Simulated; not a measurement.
# Run report: Ba$_{8}$Ti$_{7}$CrO$_{24}$ (charge −1), field-gradient calculation (part 1 of 3)

- system: Ba$_{8}$Ti$_{7}$CrO$_{24}$ (defect cell, 40 atoms in the cell, total charge −1)
- method: DFT, PBE, plane waves, PAW, spin-polarised

The structure derives from an entry of the Crystallography Open Database.

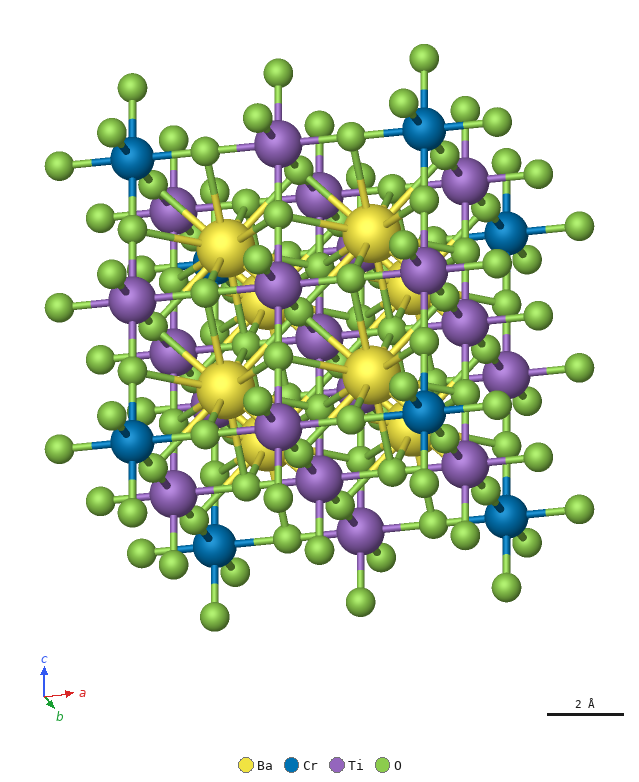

*The structure (ball-and-stick view of the cell of the calculation, seen at an oblique angle; bonded neighbours outside the cell are drawn too).*

Results in brief:

| quantity | value |
| --- | --- |
| outcome | converged |
| electrons treated | 323 |
| free energy | −82086.7321 eV |
| Fermi energy | 11.801 eV |
| gap on the k-point mesh | 0.36 eV |
| net moment of the cell | 3.00 μB |
| integrated absolute moment | 3.25 μB |
| pressure | −5.74 GPa |
| field gradient V_zz (10²¹ V/m²) | Ba −0.67, Ba −0.67, Ba −0.67, Ba −0.67, Ba −0.67, Ba −0.67, Ba −0.67, Ba −0.67 (the first 8 of 40 sites) |
| largest force (length of the vector) | 0.616 eV/Å |
| hardware | 4 threads of Arm Neoverse V1, 24 GiB of memory available, shared host |
| wall time | 26 s (CPU time 98 s) |
| peak memory | 1.5 GiB |

Remarks:

Settings noted for this run: basis.ecutwfc = "18.4 Ry". These settings are looser than, or depart from, a standard set-up, so the numbers are not reference values for this system. The program warns: the cutoff is below the recommended one; the field gradients leave out spin–orbit coupling. Semilocal DFT without U tends to delocalise the d electrons of such compounds and to underestimate the gap.

Input:
```yaml
crystal:
  lattice:
    - [8.012, 0.0, 0.0]
    - [0.0, 8.012, 0.0]
    - [0.0, 0.0, 8.012]
  atoms:
    - { symbol: Ba, position: [0.25, 0.25, 0.25] }
    - { symbol: Ba, position: [0.25, 0.25, 0.75] }
    - { symbol: Ba, position: [0.25, 0.75, 0.25] }
    - { symbol: Ba, position: [0.25, 0.75, 0.75] }
    - { symbol: Ba, position: [0.75, 0.25, 0.25] }
    - { symbol: Ba, position: [0.75, 0.25, 0.75] }
    - { symbol: Ba, position: [0.75, 0.75, 0.25] }
    - { symbol: Ba, position: [0.75, 0.75, 0.75] }
    - { symbol: Cr, position: [0.0, 0.0, 0.0], spin: 3.0 }
    - { symbol: Ti, position: [0.0, 0.0, 0.5] }
    - { symbol: Ti, position: [0.0, 0.5, 0.0] }
    - { symbol: Ti, position: [0.0, 0.5, 0.5] }
    - { symbol: Ti, position: [0.5, 0.0, 0.0] }
    - { symbol: Ti, position: [0.5, 0.0, 0.5] }
    - { symbol: Ti, position: [0.5, 0.5, 0.0] }
    - { symbol: Ti, position: [0.5, 0.5, 0.5] }
    - { symbol: O, position: [0.25, 0.0, 0.0] }
    - { symbol: O, position: [0.25, 0.0, 0.5] }
    - { symbol: O, position: [0.25, 0.5, 0.0] }
    - { symbol: O, position: [0.25, 0.5, 0.5] }
    - { symbol: O, position: [0.75, 0.0, 0.0] }
    - { symbol: O, position: [0.75, 0.0, 0.5] }
    - { symbol: O, position: [0.75, 0.5, 0.0] }
    - { symbol: O, position: [0.75, 0.5, 0.5] }
    - { symbol: O, position: [0.0, 0.25, 0.0] }
    - { symbol: O, position: [0.0, 0.25, 0.5] }
    - { symbol: O, position: [0.0, 0.75, 0.0] }
    - { symbol: O, position: [0.0, 0.75, 0.5] }
    - { symbol: O, position: [0.5, 0.25, 0.0] }
    - { symbol: O, position: [0.5, 0.25, 0.5] }
    - { symbol: O, position: [0.5, 0.75, 0.0] }
    - { symbol: O, position: [0.5, 0.75, 0.5] }
    - { symbol: O, position: [0.0, 0.0, 0.25] }
    - { symbol: O, position: [0.0, 0.0, 0.75] }
    - { symbol: O, position: [0.0, 0.5, 0.25] }
    - { symbol: O, position: [0.0, 0.5, 0.75] }
    - { symbol: O, position: [0.5, 0.0, 0.25] }
    - { symbol: O, position: [0.5, 0.0, 0.75] }
    - { symbol: O, position: [0.5, 0.5, 0.25] }
    - { symbol: O, position: [0.5, 0.5, 0.75] }
magnetization:
  spin_polarized: true
total_charge: -1
kpoints:
  mp_grid: { grid: [3, 3, 3] }
scf:
  occupations: { method: fermi_dirac, width: 0.01 }
hamiltonian:
  xc: pbe
  pseudopotentials: { kind: paw }
output:
  forces: true
  stress: true
  populations: true
  efg:
    quadrupole_moments_barn: { Ba: 0.236, Cr: -0.15, Ti: 0.247, O: -0.02558 }
    contact_densities: true
basis:
  ecutwfc: "18.4 Ry"
```

Run as:
```bash
dft run input.yaml --threads 4 --pin off --max-ram 8192MiB --backend cpu --events-out ev --progress --plain --runs-dir out
```

Log:
```
Warning: basis.ecutwfc = 250.34475346308957 eV is below the records' recommended 420 eV, and the density's cutoff is lower with it unless basis.ecutrho_ratio is high enough to keep the records' density cutoff: compare with a run at a higher cutoff
Ba: output.efg is read without spin–orbit coupling, which moves field gradients at and beside such atoms by some per cent and up to a factor of two; PAW files take it under magnetization.noncollinear and magnetization.spin_orbit
Engine: dft, aarch64-unknown-linux-gnu
Pseudopotentials: kind: paw
Pseudopotential: Ba, paw, valence charge 10, recommended cutoff 420 eV (normal), Ba.paw
Pseudopotential: Cr, paw, valence charge 14, recommended cutoff 420 eV (normal), Cr.paw
Pseudopotential: Ti, paw, valence charge 12, recommended cutoff 420 eV (normal), Ti.paw
Pseudopotential: O, paw, valence charge 6, recommended cutoff 420 eV (normal), O.paw
Functional definition: PBE
  parameter kappa = 0.804
  parameter beta = 0.06672455060314922
  exchange = pbe_x(kappa = kappa, mu = beta*pi^2/3)
  correlation = pbe_c(beta = beta)
Crystal: 40 atoms, lattice volume = 514.307 Å³
Basis set: ecut = 250.34475346308957 eV, 4625 PW (Γ), exchange–correlation on 90×90×90 points (8 copies of the dense FFT grid, shifted against one another)
Bands: 203, of which v1, the nominal top of the filled ones, is band 162 counted from 1 (161 counted from 0)
Symmetry: 48 space group operations
Space group: Pm-3m (ITA 221), of the structure as read, at distance tolerance 8.0e-5 Å
Magnetic group: BNS 221.92 (UNI 1594), of the structure as read, at distance tolerance 8.0e-5 Å
k-points: 4 of 27
Non-local potential: Ba, projectors of the file, l = 0: 3, l = 1: 2, l = 2: 2, l = 3: 2
Non-local potential: Cr, projectors of the file, l = 0: 3, l = 1: 2, l = 2: 3, l = 3: 1
Non-local potential: Ti, projectors of the file, l = 0: 3, l = 1: 2, l = 2: 3, l = 3: 1
Non-local potential: O, projectors of the file, l = 0: 2, l = 1: 2, l = 2: 1
PAW form: soft (Blöchl's): semilocal exchange-correlation on the pseudo side does not see the compensation charge
PAW one-centre angular grid: Ba, 194 points (default); XC on 64 Gauss nodes
PAW one-centre angular grid: Cr, 590 points (default); XC on 64 Gauss nodes
PAW one-centre angular grid: Ti, 590 points (default); XC on 64 Gauss nodes
PAW one-centre angular grid: O, 110 points (default); XC on 64 Gauss nodes
Initial density: superposition of atomic densities (chi_scale 0.1, normalization cell, long waves kept (reshape's long-wave potential 0.01 eV rms))
Starting moments: Σ|m| = 3 μB on 1 of 40 sites
Initial wavefunctions: pseudopotential atomic-orbital guess
Functional: x = pbe(κ = 0.804, μ = 0.2195149727645171), c = pbe(β = 0.06672455060314922)
SCF iter   1: F=—  HF=-82095.997781 eV  |F-HF|=—  |Δ(HF+E_count)|=         —  Δρ=4.86e-2 (↑4.86e-2 ↓4.67e-2)  dr2=3.24e1  dr2_m=2.08e-1  M=2.998 μB ∫|m|=3.266 μB  β_m=0.30  ethr=3.10e-3  ⟨swp⟩=5.6  Hψ=6002  notcnv=0  defer=2
Mixer restart at iter 1: flushing history
preconditioner: auto → Resta (q_TF=auto, 2.525 Å⁻¹)  ε∞=5.9  [insulator: Δε(μ)=0.117 eV  Ē_g=11.584 eV  σ=0.010 eV  W_gap=0.99  n_scr=146 (ndim 8)  ℏωp=25.5 eV  f_vac=0.000  D(μ)=0.19/eV (n_scr^D=0)  ε∞_Penn≈5.9]
spin=Collinear: Resta preconditioning applied to the charge; magnetization (m = ρ↑ − ρ↓) channel mixes plain (no charge-response kernel on spin).
SCF iter   2: F=—  HF=-82089.606251 eV  |F-HF|=—  |Δ(HF+E_count)|=    6.39e0  Δρ=2.81e-2 (↑2.81e-2 ↓2.79e-2)  dr2=1.13e1  dr2_m=1.25e-1  M=3.000 μB ∫|m|=3.231 μB  β_m=0.48  ethr=3.10e-3  ⟨swp⟩=2.2  Hψ=3160  notcnv=0  defer=276
SCF iter   3: F=—  HF=-82086.833985 eV  |F-HF|=—  |Δ(HF+E_count)|=    2.77e0  Δρ=9.31e-3 (↑9.31e-3 ↓8.60e-3)  dr2=1.28e0  dr2_m=1.30e-2  M=3.000 μB ∫|m|=3.244 μB  β_m=0.53  ethr=3.10e-3  ⟨swp⟩=3.8  Hψ=3078  notcnv=0  defer=276
SCF iter   4: F=—  HF=-82086.746766 eV  |F-HF|=—  |Δ(HF+E_count)|=   8.72e-2  Δρ=4.94e-3 (↑4.94e-3 ↓4.15e-3)  dr2=4.06e-1  dr2_m=8.50e-3  M=3.000 μB ∫|m|=3.240 μB  β_m=0.61  ethr=3.97e-4  ⟨swp⟩=2.4  Hψ=2499  notcnv=0  defer=274
SCF iter   5: F=—  HF=-82086.723017 eV  |F-HF|=—  |Δ(HF+E_count)|=   2.37e-2  Δρ=1.39e-3 (↑1.39e-3 ↓1.35e-3)  dr2=3.85e-2  dr2_m=1.48e-4  M=3.000 μB ∫|m|=3.245 μB  β_m=0.58  ethr=1.26e-4  ⟨swp⟩=2.0  Hψ=2718  notcnv=0  defer=274
SCF iter   6: F=—  HF=-82086.729690 eV  |F-HF|=—  |Δ(HF+E_count)|=   6.67e-3  Δρ=6.14e-4 (↑6.14e-4 ↓5.78e-4)  dr2=4.53e-3  dr2_m=1.85e-4  M=3.000 μB ∫|m|=3.242 μB  β_m=0.78  ethr=1.19e-5  ⟨swp⟩=2.5  Hψ=2987  notcnv=0  defer=274
SCF iter   7: F=—  HF=-82086.733944 eV  |F-HF|=—  |Δ(HF+E_count)|=   4.25e-3  Δρ=1.95e-4 (↑1.95e-4 ↓1.87e-4)  dr2=6.50e-4  dr2_m=1.13e-5  M=3.000 μB ∫|m|=3.242 μB  β_m=0.75  ethr=1.40e-6  ⟨swp⟩=2.0  Hψ=2591  notcnv=0  defer=274
SCF iter   8: F=—  HF=-82086.734063 eV  |F-HF|=—  |Δ(HF+E_count)|=   1.19e-4  Δρ=1.00e-4 (↑1.00e-4 ↓9.31e-5)  dr2=1.94e-4  dr2_m=1.14e-6  M=3.000 μB ∫|m|=3.241 μB  β_m=0.71  ethr=2.01e-7  ⟨swp⟩=2.0  Hψ=2608  notcnv=0  defer=274
SCF iter   9: F=—  HF=-82086.734109 eV  |F-HF|=—  |Δ(HF+E_count)|=   4.64e-5  Δρ=5.48e-5 (↑5.48e-5 ↓3.67e-5)  dr2=5.65e-5  dr2_m=9.08e-7  M=3.000 μB ∫|m|=3.241 μB  β_m=0.74  ethr=6.02e-8  ⟨swp⟩=2.0  Hψ=2212  notcnv=0  defer=274
SCF iter  10: F=—  HF=-82086.732104 eV  |F-HF|=—  |Δ(HF+E_count)|=   2.00e-3  Δρ=4.06e-5 (↑2.83e-5 ↓4.06e-5)  dr2=1.43e-5  dr2_m=1.42e-6  M=3.000 μB ∫|m|=3.243 μB  β_m=0.81  ethr=1.75e-8  ⟨swp⟩=2.0  Hψ=2925  notcnv=0  defer=274
SCF iter  11: F=—  HF=-82086.732106 eV  |F-HF|=—  |Δ(HF+E_count)|=   1.77e-6  Δρ=2.03e-5 (↑2.03e-5 ↓1.27e-5)  dr2=2.74e-6  dr2_m=4.30e-7  M=3.000 μB ∫|m|=3.243 μB  β_m=0.91  ethr=4.42e-9  ⟨swp⟩=2.0  Hψ=2897  notcnv=0  defer=274
SCF iter  12: F=—  HF=-82086.732107 eV  |F-HF|=—  |Δ(HF+E_count)|=   1.01e-6  Δρ=1.11e-5 (↑1.05e-5 ↓1.11e-5)  dr2=2.54e-6  dr2_m=2.79e-8  M=3.000 μB ∫|m|=3.243 μB  β_m=0.77  ethr=8.49e-10  ⟨swp⟩=2.0  Hψ=2912  notcnv=0  defer=274
SCF iter  13: F=—  HF=-82086.732107 eV  |F-HF|=—  |Δ(HF+E_count)|=   3.11e-7  Δρ=2.54e-6 (↑2.54e-6 ↓2.40e-6)  dr2=7.80e-8  dr2_m=7.45e-9  M=3.000 μB ∫|m|=3.243 μB  β_m=0.79  ethr=7.86e-10  ⟨swp⟩=2.0  Hψ=2511  notcnv=0  defer=274
SCF iter  14: F=-82086.732107 eV  HF=-82086.732107 eV  |F-HF|=1.08e-8  |Δ(HF+E_count)|=   1.46e-8  Δρ=1.16e-6 (↑9.29e-7 ↓1.16e-6)  dr2=1.95e-8  dr2_m=5.50e-10  M=3.000 μB ∫|m|=3.243 μB  ethr=2.42e-11  ⟨swp⟩=8.6  Hψ=8365  notcnv=0
SCF 1 converged in 14 iterations: F = -82086.732107 eV  dr2 = 1.95e-8
  greatest PAW one-centre occupation: 1.024 electrons in one spin orbital (limit 2), on the Ti atom at site 12 (counted from 0), in its partial waves of l = 1
```

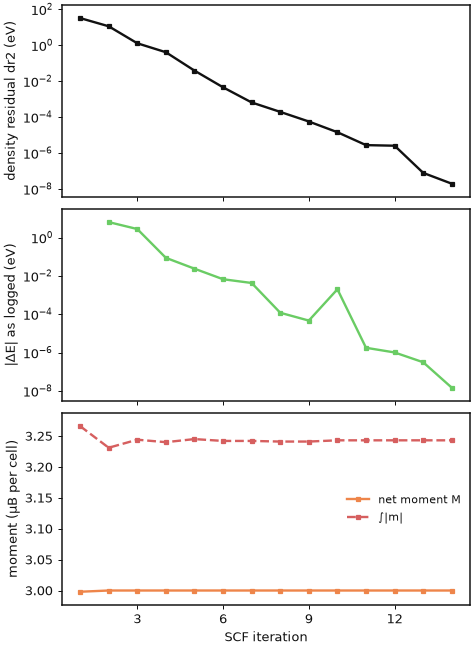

*Convergence of the self-consistent field: density residual dr2, size of the energy change and magnetic moment against the SCF iteration.*

The residual falls at every step. The net moment stays at 3.0 μB per cell.

```
SCF converged after 14 iterations
Magnetization: 3.0000 μB (163.0000 up, 160.0000 down)
Absolute magnetization: 3.2521 μB (∫|ρ↑−ρ↓|, with the PAW one-centre terms)
Spin contamination: 0.0239 ħ² per cell (⟨S²⟩ above its minimum at these occupations)
Per-site moments (μB) at R_I (Å): [(0.0010900098341086297, 1.1684762782412403), (0.0010900098341086162, 1.1684762782412403), (0.0010900098341081388, 1.1684762782412403), (0.0010900098341082253, 1.1684762782412403), (0.0010900098341086147, 1.1684762782412403), (0.001090009834108531, 1.1684762782412403), (0.0010900098341082491, 1.1684762782412403), (0.001090009834108222, 1.1684762782412403), (2.18603859911603, 0.8262375000000001), (0.04591912254361116, 0.8262375000000001), (0.0459191225436112, 0.8262375000000001), (0.0182998175091594, 0.8262375000000001), (0.0459191225436109, 0.8262375000000001), (0.018299817509159242, 0.8262375000000001), (0.018299817509159325, 0.8262375000000001), (0.0007012842278770932, 0.8262375000000001), (0.002199210937818059, 0.8262375000000001), (0.0011366189252150975, 0.8262375000000001), (0.0011366189252154835, 0.8262375000000001), (-0.0007678115839879205, 0.8262375000000001), (0.002199210937818496, 0.8262375000000001), (0.0011366189252152183, 0.8262375000000001), (0.0011366189252154857, 0.8262375000000001), (-0.0007678115839879127, 0.8262375000000001), (0.002199210937818474, 0.8262375000000001), (0.0011366189252153191, 0.8262375000000001), (0.0021992109378185373, 0.8262375000000001), (0.0011366189252152458, 0.8262375000000001), (0.0011366189252153703, 0.8262375000000001), (-0.0007678115839880948, 0.8262375000000001), (0.0011366189252153046, 0.8262375000000001), (-0.0007678115839881395, 0.8262375000000001), (0.0021992109378186553, 0.8262375000000001), (0.002199210937818692, 0.8262375000000001), (0.0011366189252151604, 0.8262375000000001), (0.0011366189252152222, 0.8262375000000001), (0.0011366189252151036, 0.8262375000000001), (0.0011366189252151654, 0.8262375000000001), (-0.0007678115839881089, 0.8262375000000001), (-0.0007678115839879657, 0.8262375000000001)]
Free energy (F): -82086.732107 eV
Harris-Foulkes:  -82086.732107 eV  (|F-HF|=1.08e-8)
Internal energy: -82086.732107 eV  (E = F + TS)
E sigma→0 (E₀):  -82086.732107 eV
Fermi energy:    11.800752 eV
--- Per-component energies (eV) ---
  E_band       = -1230.964955
  E_kinetic    = 8034.860568
  E_local      = -17615.108747  (includes V_loc(G=0)·N_el)
  E_nonlocal   = 1548.769707
  E_hartree    = 6918.854906
  E_xc         = -4036.544475
  E_vxc        = -4506.160059  (∫ρ·V_xc dr)
  E_paw        = -54065.614563  (= ΣΔE_a)
  E_vpaw       = -2531.372263  (= ΣTr[D̂ρ^β])
  E_aug_tail   = 0.333550  (compensation charges beyond the density's cutoff)
  E_ewald      = -22872.283051
  E_smearing   = -0.000000  (= −TS)
  E_closure    = 0.000000  (closes the sum)
  E_deformation_potential = -21.498318  (in the stress; not in F)
  Σ components = -82086.732107   (vs F -82086.732107, Δ=0.00e0)
```
